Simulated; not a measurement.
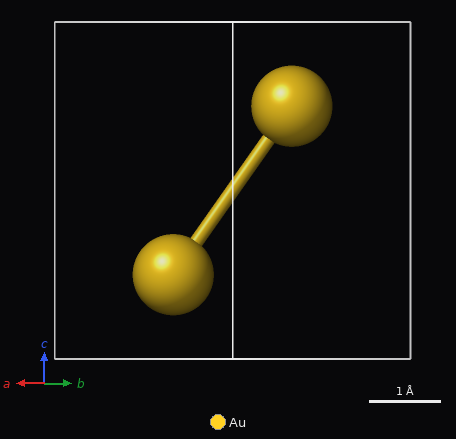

Ball-and-stick representation of a periodic structure, projected along [110]. The lines enclose the conventional unit cell; boundary atoms appear with their images.

Cell constants: a = 2.90 Å, b = 2.90 Å, c = 4.76 Å, α = 90.00°, β = 90.00°, γ = 120.00°.

Connected in the drawing: Au–Au up to 3.25 Å (cut-off distances).

> What is the cell content?

2 (gold), counting shared atoms by their share.

> How far does the bonding extend?

The bonds build a three-dimensional framework.

Origin of the cell: a structure as deposited in the Crystallography Open Database. The cell was then strained or its atoms displaced on purpose. A calculation with the program used it as input.

The r2SCAN single point behind this (2 atoms in its input) took 8.1 s of wall time on one thread of Intel Xeon at 2.7 GHz, with a peak memory of 0.42 GiB. The host was shared with other jobs. The program was a development build.
